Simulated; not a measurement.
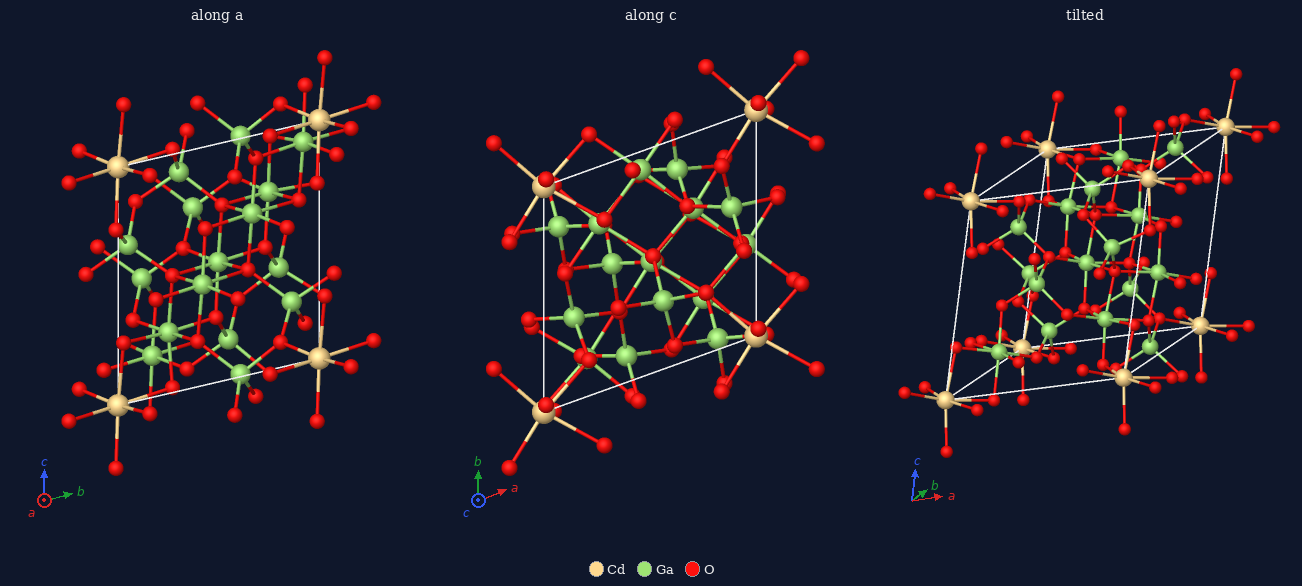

Shown here is a ball-and-stick view of the crystal, taken along the a axis, along the c axis and slightly off an axis. One simulation cell is framed, with atoms on its boundary repeated. Some neighbours outside the box are added.

Caption:

This is CdGa15O24. Space group: P1, with no symmetry beyond the lattice. Atoms per cell: 40 (1 Cd, 15 Ga, 24 O). Cd is linked to six O in a distorted octahedral arrangement. The bonds build a three-dimensional framework.

The model was built from a structure listed in the Materials Project, repeated into a supercell with a point defect put in. The atoms were relaxed in a fixed cell with the program, DFT PBE, scalar-relativistic, plane waves, PAW.

The PBE relaxation behind this (40 atoms in its input) took 3.4 min (wall time) on 8 threads of Arm Neoverse V2, with a peak memory of 3.7 GiB. The host was shared with other jobs. The program was a development build.
